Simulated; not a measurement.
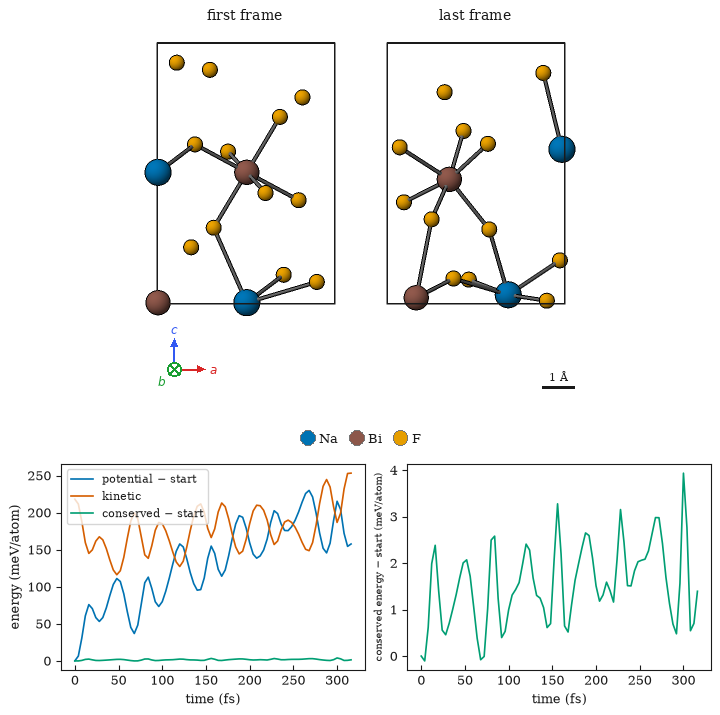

First-principles dynamics of a 16-atom cell of NaBiF6 (set up in R-3), 316 fs long. Style: ball-and-stick. Shown: the simulation cell, along the b axis. Bonds to atoms that aren't drawn are left out.

The calculation used DFT PBE, scalar-relativistic, plane waves, PAW. Settings: plane-wave cutoff 420 eV; k-point mesh 2 × 2 × 1; Fermi-Dirac smearing 0.155 eV; volume 1.06 times that of the reference cell; Nosé-Hoover thermostat (NVT); set temperature 1800 K; time step 4 fs.

The input:
```yaml
crystal:
  lattice:
    - [-2.7876221391, 4.8283031773, 0.0]
    - [-2.7876221391, -1.6094343924, -5.1524400639]
    - [-5.5752442783, -3.2188687849, 5.1524400639]
  atoms:
    - { symbol: Na, position: [0.5, 0.5, 0.0] }
    - { symbol: Na, position: [0.0, 0.0, 0.5] }
    - { symbol: Bi, position: [0.5, 0.5, 0.5] }
    - { symbol: Bi, position: [0.0, 0.0, 0.0] }
    - { symbol: F, position: [0.3135, 0.5275, 0.2875] }
    - { symbol: F, position: [0.8135, 0.0275, 0.7875] }
    - { symbol: F, position: [0.8945, 0.3195, 0.0795] }
    - { symbol: F, position: [0.3945, 0.8195, 0.5795] }
    - { symbol: F, position: [0.292, 0.133, 0.893] }
    - { symbol: F, position: [0.792, 0.633, 0.393] }
    - { symbol: F, position: [0.6865, 0.4725, 0.7125] }
    - { symbol: F, position: [0.1865, 0.9725, 0.2125] }
    - { symbol: F, position: [0.1055, 0.6805, 0.9205] }
    - { symbol: F, position: [0.6055, 0.1805, 0.4205] }
    - { symbol: F, position: [0.708, 0.867, 0.107] }
    - { symbol: F, position: [0.208, 0.367, 0.607] }
basis:
  ecutwfc: 420
kpoints:
  mp_grid: { grid: [2, 2, 1], shift: [0.5, 0.5, 0.0] }
hamiltonian:
  xc: pbe
scf:
  occupations: { method: fermi_dirac, width: 0.1551 }
  lower_state_search: "off"
  convergence: { dr2_threshold: 1.0e-07 }
output:
  forces: true
  stress: true
md:
  timestep: 4.0
  n_steps: 79
  ensemble: nvt_nose_hoover
  temperature: 1800.0
  initial_velocities: maxwell_boltzmann
  seed: 4281
```

Run as
```bash
dft run input.yaml --threads 4 --pin off --max-ram 5120MiB --backend cpu --events-out ev --progress --plain --runs-dir out
```

How well is the energy conserved, and can the run be trusted?

The conserved quantity stays between −0.1 and 3.9 meV per atom of its start. A straight-line fit has a slope that amounts to +1 meV per atom over 316 fs (0.6 % of the mean kinetic energy), and the ripple about it is 2.6 % of the kinetic energy's fluctuation. With a drift under 2 % and a ripple under 7 %, the integration is accurate. The time step of 4 fs is long for the fastest vibrations here (lightest element fluorine). The mean temperature in the second half is 1571 K (standard deviation 241 K). The potential energy in the second half lies on average 174 meV per atom above the first frame. The mean pressure there is 2.6 GPa.

The PBE dynamics run behind this (16 atoms in its input) took 3.7 min of wall time on 4 threads (processor not recorded). The program was a development build.
